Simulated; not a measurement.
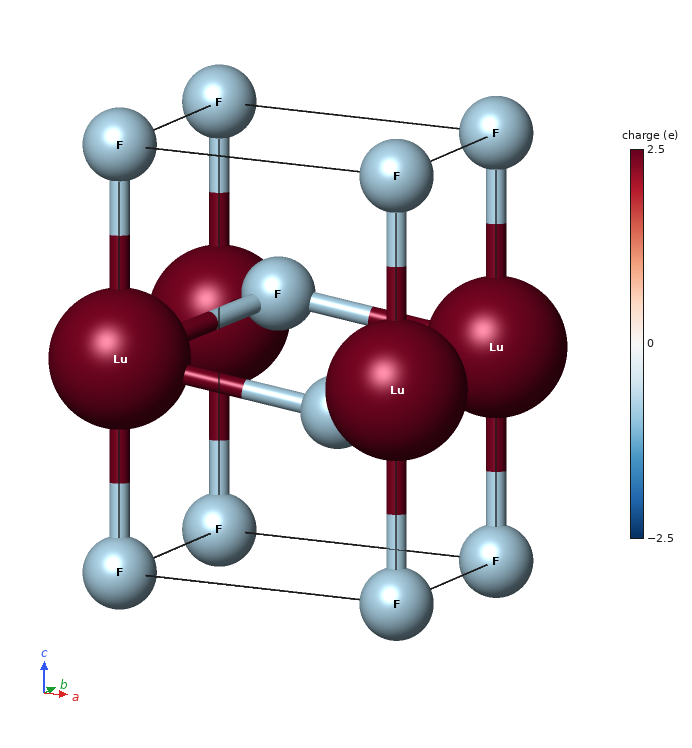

The figure gives a ball-and-stick picture of the atoms, viewed slightly off an axis. Atoms at the boundary of the simulation cell (the box) are drawn once for each face, edge or corner they touch. The atoms of this LuF3 cell are coloured by their Bader charge.

Setup: unnamed code, DFT r2SCAN, scalar-relativistic, plane waves, PAW; a cutoff energy of 500 eV, k-point mesh 8×8×6, Gaussian smearing of 0.05 eV, no spin polarisation.

**Who donates electrons here and who accepts them?**

Most positive: Lu; most negative: F. Charges: about Lu +2.4 e; F -0.8 e.

Provenance: a structure listed in the Materials Project. Earlier steps of the study may have refined or changed the cell and positions. It went into a calculation with the program.

Time and hardware: the r2SCAN single point behind this (4 atoms in its input) took 22 s on 2 threads of Intel Xeon 6975P-C (Granite Rapids), with a peak memory of 0.56 GiB. The host was shared, so the time is rough. The program was a development build.
